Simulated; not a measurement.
## Ir: single-point calculation (part 2 of 2)

Ir (slab, 16 atoms in the cell); DFT PBE, scalar-relativistic, plane waves, PAW, no spin polarisation; cutoff 420 eV, 4×4×1 k-mesh, Gaussian smearing of 0.1 eV. The structure derives from an entry of the Crystallography Open Database. It belongs to a series of runs on one base structure; here: the slab at its places in the relaxed adsorbed structure.

Geometry of the input (Å; fractional positions):
```
5.4739  0.0000  0.0000
0.0000  5.4739  0.0000
0.0000  0.0000  23.8060
Ir 0.2500  0.2500  0.3360
Ir 0.2500  0.7500  0.3360
Ir 0.7500  0.2500  0.3360
Ir 0.7500  0.7500  0.3360
Ir 0.5000  0.5000  0.4173
Ir 0.5000  0.0000  0.4173
Ir 0.0000  0.5000  0.4173
Ir 0.0000  0.0000  0.4173
Ir 0.7511  0.7492  0.4986
Ir 0.7502  0.2498  0.4988
Ir 0.2500  0.7501  0.4989
Ir 0.2508  0.2490  0.4986
Ir -0.0134  0.0133  0.5802
Ir 0.0045  0.5022  0.5791
Ir 0.4979  -0.0045  0.5791
Ir 0.5056  0.4943  0.5755
```

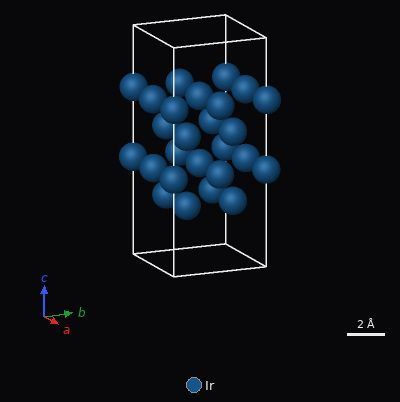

Figure 1. The structure as given in the input (spheres-only view of the cell of the calculation, with the vacuum cut short, seen slightly off an axis).

## Output, continued
```
  k-point 1: bands = ["-88.5185", "-88.4816", "-88.4748", "-88.4492", "-88.4398", "-88.4292", "-88.4234", "-88.4038", "-87.7072", "-87.6295", "-87.6251", "-87.6170", "-87.6035", "-87.5978", "-87.5971", "-87.5841", "-45.6408", "-45.6039", "-45.5961", "-45.5947", "-45.5757", "-45.5685", "-45.5365", "-45.4104", "-45.3777", "-45.3322", "-45.3187", "-45.3041", "-45.2822", "-45.2683", "-45.2485", "-45.2290", "-45.2189", "-45.2006", "-45.1776", "-45.1562", "-45.1436", "-45.1333", "-45.0872", "-45.0739",
      "-44.7437", "-44.7015", "-44.6931", "-44.6841", "-44.6721", "-44.6471", "-44.6387", "-44.6196", "-44.4586", "-44.4411", "-44.3973", "-44.3948", "-44.3926", "-44.3842", "-44.3790", "-44.3703", "-44.3677", "-44.3551", "-44.3533", "-44.3490", "-44.3381", "-44.3346", "-44.3288", "-44.3166", "-5.2955", "-3.4696", "-3.2436", "-2.8614", "-2.5872", "-2.5690", "-2.4762", "-2.4147", "-2.4007", "-2.0492", "-1.9974", "-1.9841", "-1.9095", "-1.7218", "-1.3837", "-1.2521",
      "-1.2135", "-1.0185", "-0.8995", "-0.8359", "-0.4971", "-0.4566", "-0.2157", "-0.1543", "-0.1405", "0.0606", "0.4337", "0.4874", "0.5315", "0.5914", "0.7775", "0.8213", "0.8381", "0.9617", "1.0835", "1.1129", "1.1406", "1.1614", "1.2101", "1.2913", "1.3654", "1.4718", "1.4799", "1.5788", "1.5901", "2.2069", "2.3058", "2.3216", "2.4319", "2.4634", "2.5386", "2.7392", "2.9108", "3.0614", "3.1842", "3.2089",
      "3.2282", "3.2554", "3.3635", "3.3779", "3.4005", "3.4526", "3.7929", "4.0409", "4.0724", "4.1307", "4.2548", "4.2656", "4.3092", "4.3199", "4.3549", "4.5687", "4.6546", "4.6907", "4.9099", "4.9439", "4.9644", "4.9867", "4.9936", "5.0202", "5.1062", "5.2631", "5.5892", "5.6241", "5.6272", "5.7683", "5.9218", "7.0497", "7.0552", "7.2927", "7.3138", "7.9064", "8.0073", "8.0183", "8.5078", "9.5257",
      "9.5740", "9.5937", "10.1062", "10.1199"]
  k-point 2: bands = ["-88.5165", "-88.4825", "-88.4737", "-88.4515", "-88.4378", "-88.4303", "-88.4218", "-88.4063", "-87.7066", "-87.6293", "-87.6243", "-87.6105", "-87.6100", "-87.5987", "-87.5912", "-87.5907", "-45.6242", "-45.5917", "-45.5697", "-45.5607", "-45.5375", "-45.5180", "-45.4736", "-45.4582", "-45.3762", "-45.3475", "-45.3006", "-45.2997", "-45.2697", "-45.2690", "-45.2617", "-45.2530", "-45.2319", "-45.2254", "-45.2038", "-45.1964", "-45.1838", "-45.1743", "-45.0855", "-45.0716",
      "-44.7421", "-44.6926", "-44.6779", "-44.6765", "-44.6153", "-44.5643", "-44.5394", "-44.5201", "-44.5193", "-44.4954", "-44.4948", "-44.4747", "-44.4468", "-44.3945", "-44.3876", "-44.3825", "-44.3622", "-44.3620", "-44.3566", "-44.3438", "-44.3434", "-44.3299", "-44.3266", "-44.3249", "-4.2666", "-4.2305", "-2.9715", "-2.9339", "-2.0346", "-2.0129", "-1.9978", "-1.9698", "-1.9210", "-1.8331", "-1.7391", "-1.7311", "-1.7099", "-1.6724", "-1.6568", "-1.6425",
      "-1.0576", "-0.9928", "-0.6926", "-0.5700", "-0.5524", "-0.5384", "-0.1151", "0.0119", "0.0371", "0.0684", "0.0908", "0.1638", "0.3406", "0.3606", "0.7569", "0.7740", "1.0292", "1.0903", "1.1036", "1.1242", "1.1347", "1.1445", "1.2266", "1.2588", "1.3229", "1.3562", "1.6086", "1.6808", "1.8146", "1.9404", "2.1351", "2.1963", "2.3244", "2.4809", "2.4852", "2.4999", "2.5286", "2.5587", "2.5734", "2.5948",
      "2.6287", "2.6723", "3.0276", "3.1241", "3.3721", "3.3870", "3.4106", "3.4407", "3.4565", "3.4607", "3.5876", "3.6197", "4.0831", "4.1428", "4.4345", "4.4584", "4.4798", "4.4848", "4.5004", "4.5159", "4.7321", "4.7623", "5.2057", "5.2501", "5.2670", "5.2975", "5.3219", "5.3556", "5.3960", "5.4243", "7.3904", "7.4497", "7.6986", "7.7275", "7.7701", "7.7909", "8.8651", "8.8866", "8.9459", "8.9959",
      "9.7879", "9.8661", "10.4304", "10.4493"]
  k-point 9: bands = ["-88.5134", "-88.4770", "-88.4768", "-88.4571", "-88.4322", "-88.4274", "-88.4271", "-88.4094", "-87.7055", "-87.6261", "-87.6252", "-87.6021", "-87.6013", "-87.6005", "-87.6005", "-87.6002", "-45.5091", "-45.4936", "-45.4919", "-45.4775", "-45.4447", "-45.4370", "-45.4243", "-45.4220", "-45.4132", "-45.4130", "-45.4028", "-45.3878", "-45.2993", "-45.2895", "-45.2885", "-45.2778", "-45.2449", "-45.2415", "-45.2383", "-45.2360", "-45.1756", "-45.1642", "-45.1628", "-45.1528",
      "-44.6137", "-44.6120", "-44.5702", "-44.5584", "-44.5397", "-44.5365", "-44.5112", "-44.5090", "-44.5083", "-44.5082", "-44.5080", "-44.5054", "-44.5043", "-44.5009", "-44.4829", "-44.4671", "-44.4414", "-44.3829", "-44.3816", "-44.3551", "-44.3519", "-44.3516", "-44.3514", "-44.3510", "-2.9769", "-2.9436", "-2.9336", "-2.9126", "-1.6258", "-1.5998", "-1.5761", "-1.5305", "-1.2207", "-1.1549", "-1.1454", "-1.1179", "-0.9549", "-0.9481", "-0.9323", "-0.9133",
      "-0.8297", "-0.8154", "-0.8128", "-0.8029", "-0.4219", "-0.3400", "-0.2988", "-0.1957", "-0.1842", "-0.1836", "-0.1792", "-0.1741", "0.1226", "0.1789", "0.2203", "0.2462", "0.5710", "0.6186", "0.6364", "0.7208", "0.9041", "0.9206", "0.9452", "0.9582", "1.8561", "1.9223", "1.9540", "1.9680", "1.9930", "2.1898", "2.1906", "2.1914", "2.1925", "2.1949", "2.2930", "2.3056", "2.5042", "2.5546", "2.5760", "2.5878",
      "2.6538", "2.7012", "2.7048", "2.7545", "2.7613", "2.7662", "2.7793", "2.7945", "2.9192", "2.9845", "3.0318", "3.0922", "3.1528", "3.2104", "3.2277", "3.2699", "3.9537", "3.9743", "4.0109", "4.0321", "4.0746", "4.1034", "4.1061", "4.1358", "5.1138", "5.1437", "5.1616", "5.1884", "5.2906", "5.2982", "5.3546", "5.3682", "6.9417", "6.9699", "6.9893", "6.9992", "9.0801", "9.1144", "9.1337", "9.1640",
      "11.1058", "11.1184", "11.1255", "11.1930"]
```

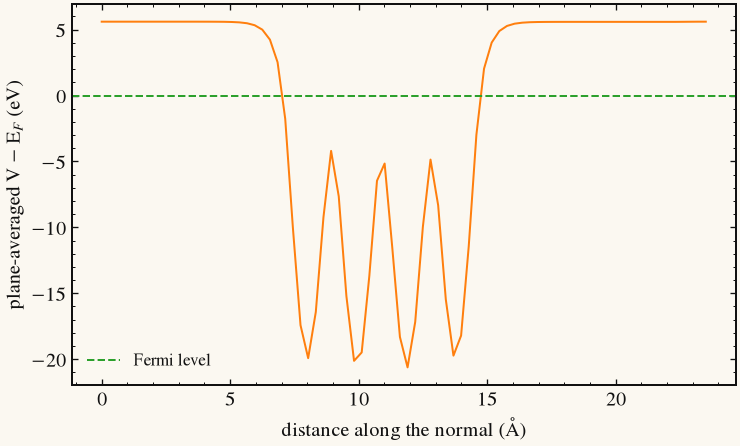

Figure 2. Plane average of the electrostatic potential energy of an electron across the cell, from the Fermi level. The vacuum level lies 5.59 eV above the Fermi level.

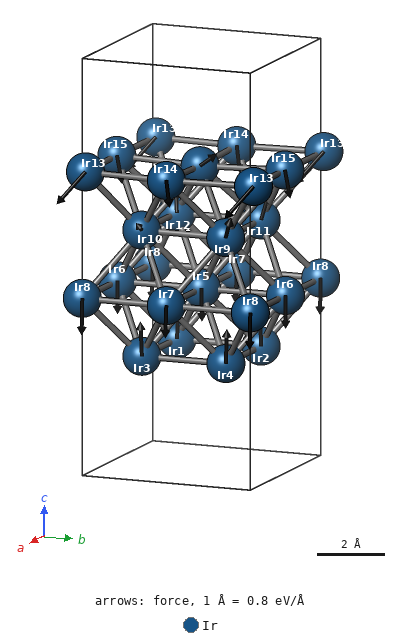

Figure 3. Forces on the atoms as black arrows (ball-and-stick view of the cell of the calculation, with the vacuum cut short, seen slightly off an axis; atoms are numbered from 1 in the order of the input). The largest act on Ir13 (1.05 eV/Å); Ir8 (0.91 eV/Å); Ir2, Ir3 (0.86 eV/Å); Ir1, Ir4 (0.85 eV/Å), among others. The geometry is not a stationary point of this energy.

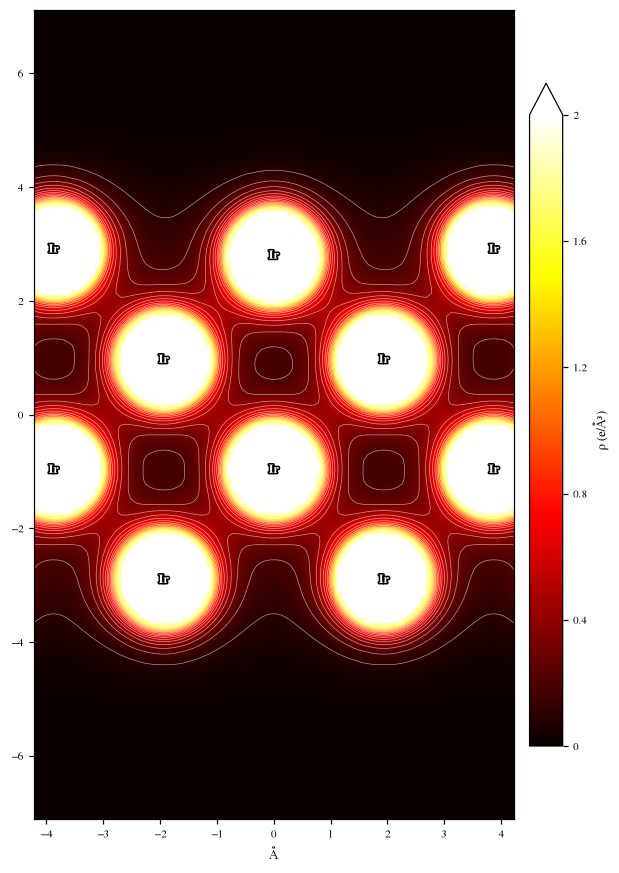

Figure 4. Valence charge density (pseudo) on the (11̄0) plane of the calculation cell, a cut from vacuum to vacuum. Atoms in the plane: Ir. Ir–Ir (2.67 Å): the density is about 0.49 e/Å³ at the midpoint. Ir–Ir (2.74 Å): the density is about 0.43 e/Å³ at the midpoint. The density dies away to nearly zero in the vacuum. The plotted fields are those of the smooth pseudo-waves, so they aren't physical inside the PAW spheres.

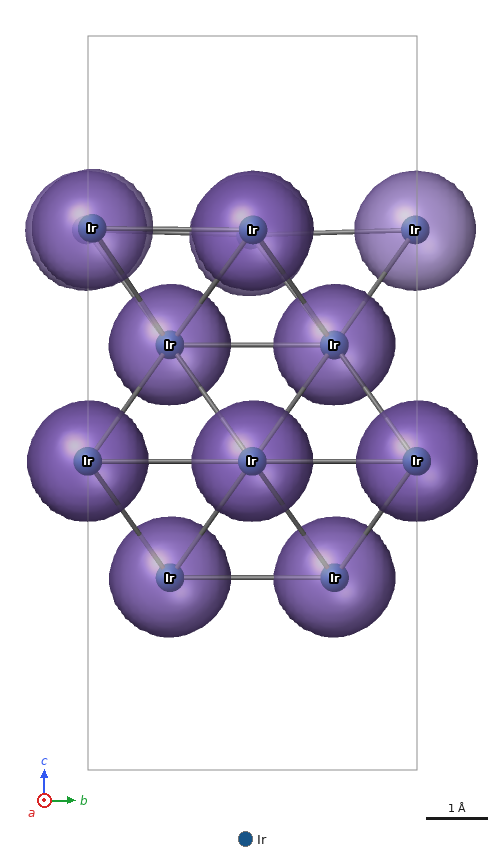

Figure 5. Isosurface of the valence electron density at 0.8 e/Å³ (purple), seen along the a axis. Sticks mark near contacts. At this value the density breaks into separate islands; it holds about 75 % of the electrons treated as valence (semicore included). It is pinched off along the Ir–Ir (2.63 Å), Ir–Ir (2.68 Å), Ir–Ir (2.72 Å) and Ir–Ir (2.80 Å) contacts. On the grid the lowest density along these lines, outside the cores, is 0.52 e/Å³ (Ir–Ir, 2.63 Å), 0.47 e/Å³ (Ir–Ir, 2.68 Å), 0.44 e/Å³ (Ir–Ir, 2.72 Å) and 0.38 e/Å³ (Ir–Ir, 2.80 Å).

## Results in brief

- outcome: converged
- electrons treated: 272
- free energy: −190953.5283 eV
- work function, top face: 5.59 eV
- work function, bottom face: 5.60 eV
- Fermi energy: 4.324 eV
- gap on the k-point mesh: none (metallic)
- work function (upper face): 5.59 eV
- largest force (length of the vector): 1.054 eV/Å
- wall time: 35 s (CPU time 2.2 min)
- peak memory: 2.4 GiB

Spin–orbit coupling is left out, which matters for Ir.

Hardware: 4 threads of Arm Neoverse V2. The host was shared with other jobs. The program was a development build.
